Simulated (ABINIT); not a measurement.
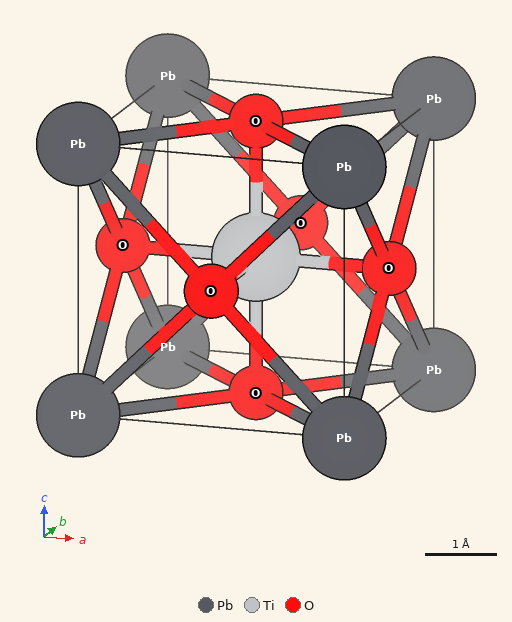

Fig. 1: The input geometry (ball-and-stick view of the cell of the calculation, seen slightly off an axis).

# Run report: TiPbO₃, optical-spectrum calculation (part 1 of 2)

System: TiPbO₃ (Pm-3m, 5 atoms in the cell).
Method: Kohn-Sham DFT of a periodic cell, PBEsol, PseudoDojo NC SR PBEsol v0.4.1 standard, no spin polarisation (ABINIT 10.8.3).

The structure derives from a Materials Project entry.

## The input
```
# Datasets
ndtset 3

# Pseudopotentials
pp_dirpath "./"
pseudos "Pb.upf, Ti.upf, O.upf"

# Structure
acell 3*1.0 Angstrom
rprim
     3.9690490000     0.0000000000     0.0000000000
     0.0000000000     3.9690490000     0.0000000000
     0.0000000000     0.0000000000     3.9690490000
ntypat 3
znucl 82 22 8
natom 5
typat 1 2 3 3 3
xred
            0.0            0.0            0.0
            1/2            1/2            1/2
            0.0            1/2            1/2
            1/2            1/2            0.0
            1/2            0.0            1/2

# Plane-wave basis
ecut 38.0

# k points
ngkpt 8 8 8
nshiftk 1
shiftk 0.5 0.5 0.5
istwfk *1

# Exchange and correlation
ixc -116133

# Bands and occupations
occopt 1

# SCF cycle
nstep 80
diemac 6.0

# Output
iomode 3
prteig 0
prtebands 0

# Dataset 1: ground state
nband1 22
tolvrs1 1.0e-12
prtden1 1
prtwf1 0
kptopt1 1

# Dataset 2: empty bands at fixed density
iscf2 -2
getden2 1
nband2 38
nbdbuf2 4
tolwfr2 1.0e-12
nstep2 120
prtden2 0
kptopt2 1

# Dataset 3: wave functions and velocity matrix elements in the full zone
optdriver3 8
wfk_task3 "wfk_optics_fullbz"
getwfk3 2
nband3 34
kptopt3 1
prtevk3 1
inclvkb3 2
```

## File optic.abi
```
&FILES
 ddkfile_1 = 'runo_DS3_1_EVK.nc',
 ddkfile_2 = 'runo_DS3_2_EVK.nc',
 ddkfile_3 = 'runo_DS3_3_EVK.nc',
 wfkfile = 'runo_DS3_WFK.nc'
/
&PARAMETERS
 broadening = 0.005512,
 domega = 0.002,
 maxomega = 0.8,
 scissor = 0.000000,
 tolerance = 0.002
/
&COMPUTATIONS
 num_lin_comp = 1,
 lin_comp = 11,
 num_nonlin_comp = 0
/
```

Run on 1 thread of Arm Neoverse V2, 24 GiB of memory available, shared host.

Run as:
```bash
abinit run.abi > log 2>&1
optic optic.abi > optic.log 2>&1
```

## The program's output
```
.Version 10.8.3 of ABINIT
 DATASET    1 : space group Pm -3 m (#221); Bravais cP (primitive cubic)
================================================================================
 Values of the parameters that define the memory need for DATASET  1.
     intxc =       0    ionmov =       0      iscf =       7    lmnmax =       6
     lnmax =       6     mgfft =      45  mpssoang =       3    mqgrid =    3001
     natom =       5  nloc_mem =       1    nspden =       1   nspinor =       1
    nsppol =       1      nsym =      48    n1xccc =    2501    ntypat =       3
    occopt =       1   xclevel =       2
       mpw =        4738          nfft =       91125          nkpt =          20
================================================================================
================================================================================

 DATASET    2 : space group Pm -3 m (#221); Bravais cP (primitive cubic)
================================================================================
 Values of the parameters that define the memory need for DATASET  2.
     intxc =       0    ionmov =       0      iscf =      -2    lmnmax =       6
     lnmax =       6     mgfft =      45  mpssoang =       3    mqgrid =    3001
     natom =       5  nloc_mem =       1    nspden =       1   nspinor =       1
    nsppol =       1      nsym =      48    n1xccc =    2501    ntypat =       3
    occopt =       1   xclevel =       2
       mpw =        4738          nfft =       91125          nkpt =          20
================================================================================
================================================================================

 DATASET    3 : space group Pm -3 m (#221); Bravais cP (primitive cubic)
================================================================================
 Values of the parameters that define the memory need for DATASET  3.
     intxc =       0    ionmov =       0      iscf =       7    lmnmax =       6
     lnmax =       6     mgfft =      45  mpssoang =       3    mqgrid =    3001
     natom =       5  nloc_mem =       1    nspden =       1   nspinor =       1
    nsppol =       1      nsym =      48    n1xccc =    2501    ntypat =       3
    occopt =       1   xclevel =       2
       mpw =        4738          nfft =       91125          nkpt =          20
================================================================================
================================================================================

--------------------------------------------------------------------------------
------------- Echo of variables that govern the present computation ------------
--------------------------------------------------------------------------------
 -outvars: echo values of preprocessed input variables --------
            acell      1.8897261259E+00  1.8897261259E+00  1.8897261259E+00 Bohr
              amu      2.07200000E+02  4.78800000E+01  1.59994000E+01
           diemac      6.00000000E+00
             ecut      3.80000000E+01 Hartree
           getden1          0
           getden2          1
           getden3          0
           getwfk1          0
           getwfk2          0
           getwfk3          2
             iscf1          7
             iscf2         -2
             iscf3          7
              ixc     -116133
           jdtset        1    2    3
         kptrlatt        8    0    0      0    8    0      0    0    8
          kptrlen      6.00033247E+01
            natom           5
            nband1         22
            nband2         38
            nband3         34
           nbdbuf1          0
           nbdbuf2          4
           nbdbuf3          0
           ndtset           3
            ngfft          45      45      45
             nkpt          20
            nstep1         80
            nstep2        120
            nstep3         80
             nsym          48
           ntypat           3
        optdriver1          0
        optdriver2          0
        optdriver3          8
           prtden1          1
           prtden2          0
           prtden3          1
        prtebands           0
           prteig           0
           prtevk1          0
           prtevk2          0
           prtevk3          1
            prtwf1          0
            prtwf2          1
            prtwf3          1
            rprim      3.9690490000E+00  0.0000000000E+00  0.0000000000E+00
                       0.0000000000E+00  3.9690490000E+00  0.0000000000E+00
                       0.0000000000E+00  0.0000000000E+00  3.9690490000E+00
           shiftk      5.00000000E-01  5.00000000E-01  5.00000000E-01
          spgroup         221
           tolvrs1     1.00000000E-12
           tolvrs2     0.00000000E+00
           tolvrs3     0.00000000E+00
           tolwfr1     0.00000000E+00
           tolwfr2     1.00000000E-12
           tolwfr3     0.00000000E+00
            typat      1  2  3  3  3
         wfk_task1          0
         wfk_task2          0
         wfk_task3          7
           xangst      0.0000000000E+00  0.0000000000E+00  0.0000000000E+00
                       1.9845245000E+00  1.9845245000E+00  1.9845245000E+00
                       0.0000000000E+00  1.9845245000E+00  1.9845245000E+00
                       1.9845245000E+00  1.9845245000E+00  0.0000000000E+00
                       1.9845245000E+00  0.0000000000E+00  1.9845245000E+00
            xcart      0.0000000000E+00  0.0000000000E+00  0.0000000000E+00
                       3.7502077952E+00  3.7502077952E+00  3.7502077952E+00
                       0.0000000000E+00  3.7502077952E+00  3.7502077952E+00
                       3.7502077952E+00  3.7502077952E+00  0.0000000000E+00
                       3.7502077952E+00  0.0000000000E+00  3.7502077952E+00
             xred      0.0000000000E+00  0.0000000000E+00  0.0000000000E+00
                       5.0000000000E-01  5.0000000000E-01  5.0000000000E-01
                       0.0000000000E+00  5.0000000000E-01  5.0000000000E-01
                       5.0000000000E-01  5.0000000000E-01  0.0000000000E+00
                       5.0000000000E-01  0.0000000000E+00  5.0000000000E-01
            znucl       82.00000   22.00000    8.00000

================================================================================

 chkinp: Checking input parameters for consistency, jdtset=   1.

 chkinp: Checking input parameters for consistency, jdtset=   2.

 chkinp: Checking input parameters for consistency, jdtset=   3.

================================================================================
== DATASET  1 ==================================================================

--- !DatasetInfo
iteration_state: {dtset: 1, }
dimensions: {natom: 5, nkpt: 20, mband: 22, nsppol: 1, nspinor: 1, nspden: 1, mpw: 4738, }
cutoff_energies: {ecut:  38.0, pawecutdg:  -1.0, }
electrons: {nelect:   4.40000000E+01, charge:   0.00000000E+00, occopt:   1.00000000E+00, tsmear:   1.00000000E-02, }
meta: {optdriver: 0, ionmov: 0, optcell: 0, iscf: 7, paral_kgb: 0, }
...

 Real(R)+Recip(G) space primitive vectors, cartesian coordinates (Bohr,Bohr^-1):
 R(1)=  7.5004156  0.0000000  0.0000000  G(1)=  0.1333259  0.0000000  0.0000000
 R(2)=  0.0000000  7.5004156  0.0000000  G(2)=  0.0000000  0.1333259  0.0000000
 R(3)=  0.0000000  0.0000000  7.5004156  G(3)=  0.0000000  0.0000000  0.1333259
 Unit cell volume ucvol=  4.2194513E+02 bohr^3
 Angles (23,13,12)=  9.00000000E+01  9.00000000E+01  9.00000000E+01 degrees

 getcut: wavevector=  0.0000  0.0000  0.0000  ngfft=  45  45  45
         ecut(hartree)=     38.000   => boxcut(ratio)=   2.11403

--- Pseudopotential description ------------------------------------------------
- pspini: atom type   1  psp file is ./Pb.upf
  82.00000  14.00000  180301                  znucl, zion, pspdat
12 -116133 2 -1 1678                          pspcod,pspxc,lmax,lloc,mmax
     nproj     2     2     2

- pspini: atom type   2  psp file is ./Ti.upf
  22.00000  12.00000  180301                  znucl, zion, pspdat
12 -116133 2 -1 1586                          pspcod,pspxc,lmax,lloc,mmax
     nproj     2     2     2

- pspini: atom type   3  psp file is ./O.upf
   8.00000   6.00000  180301                  znucl, zion, pspdat
12 -116133 2 -1 936                           pspcod,pspxc,lmax,lloc,mmax
     nproj     2     2     1

   3.42246316E+03                                ecore*ucvol(ha*bohr**3)
--------------------------------------------------------------------------------

================================================================================

--- !BeginCycle
iteration_state: {dtset: 1, }
solver: {iscf: 7, nstep: 80, nline: 4, wfoptalg: 0, }
tolerances: {tolvrs: 1.00E-12, }
...

     iter   Etot(hartree)      deltaE(h)  residm     vres2
 ETOT  1  -178.11435821239    -1.781E+02 2.767E-01 8.397E+02
 ETOT  2  -178.23864408186    -1.243E-01 3.475E-02 4.165E+03
 ETOT  3  -179.17558328415    -9.369E-01 4.439E-02 7.097E+01
 ETOT  4  -179.20674140359    -3.116E-02 3.763E-03 2.120E+01
 ETOT  5  -179.20518263783     1.559E-03 2.544E-03 2.622E+01
 ETOT  6  -179.21098086209    -5.798E-03 2.046E-04 1.051E+01
 ETOT  7  -179.21236130170    -1.380E-03 9.478E-05 2.112E+00
 ETOT  8  -179.21298801775    -6.267E-04 4.010E-05 4.899E-01
 ETOT  9  -179.21317606829    -1.881E-04 2.085E-05 1.820E-01
 ETOT 10  -179.21320975693    -3.369E-05 1.098E-05 3.550E-02
 ETOT 11  -179.21322532330    -1.557E-05 5.702E-06 1.902E-03
 ETOT 12  -179.21322918148    -3.858E-06 3.078E-06 1.409E-03
 ETOT 13  -179.21323037158    -1.190E-06 1.636E-06 7.377E-04
 ETOT 14  -179.21323115209    -7.805E-07 8.640E-07 2.390E-05
 ETOT 15  -179.21323139046    -2.384E-07 4.778E-07 1.500E-04
 ETOT 16  -179.21323151403    -1.236E-07 2.400E-07 1.726E-05
 ETOT 17  -179.21323157248    -5.844E-08 1.340E-07 4.667E-07
 ETOT 18  -179.21323159562    -2.314E-08 6.855E-08 4.195E-06
 ETOT 19  -179.21323160869    -1.307E-08 3.829E-08 9.073E-07
 ETOT 20  -179.21323161382    -5.123E-09 1.959E-08 2.328E-06
 ETOT 21  -179.21323161719    -3.372E-09 1.085E-08 8.105E-07
 ETOT 22  -179.21323161789    -7.056E-10 5.497E-09 5.229E-06
 ETOT 23  -179.21323161898    -1.089E-09 3.203E-09 2.602E-06
 ETOT 24  -179.21323161985    -8.625E-10 1.754E-09 1.883E-07
 ETOT 25  -179.21323161973     1.151E-10 8.825E-10 1.791E-06
 ETOT 26  -179.21323161988    -1.490E-10 4.306E-10 1.256E-06
 ETOT 27  -179.21323161993    -5.255E-11 2.351E-10 1.162E-06
 ETOT 28  -179.21323162012    -1.905E-10 1.257E-10 8.032E-07
 ETOT 29  -179.21323162008     3.800E-11 6.466E-11 5.890E-07
 ETOT 30  -179.21323162025    -1.642E-10 4.476E-11 6.238E-08
 ETOT 31  -179.21323162028    -3.104E-11 1.298E-11 3.489E-10
 ETOT 32  -179.21323162027     5.116E-12 1.169E-11 1.157E-09
 ETOT 33  -179.21323162028    -8.612E-12 3.423E-12 2.784E-10
 ETOT 34  -179.21323162028    -3.979E-13 3.097E-12 4.105E-10
 ETOT 35  -179.21323162028     2.842E-12 9.334E-13 1.506E-11
 ETOT 36  -179.21323162028     2.274E-13 8.355E-13 3.221E-11
 ETOT 37  -179.21323162028     5.457E-12 2.449E-13 3.632E-12
 ETOT 38  -179.21323162029    -1.185E-11 2.220E-13 4.061E-12
 ETOT 39  -179.21323162029    -4.519E-12 6.383E-14 1.331E-13

 At SCF step   39       vres2   =  1.33E-13 < tolvrs=  1.00E-12 =>converged.

 Cartesian components of stress tensor (hartree/bohr^3)
  sigma(1 1)=  2.44436041E-04  sigma(3 2)=  0.00000000E+00
  sigma(2 2)=  2.44436041E-04  sigma(3 1)=  0.00000000E+00
  sigma(3 3)=  2.44436041E-04  sigma(2 1)=  0.00000000E+00
```
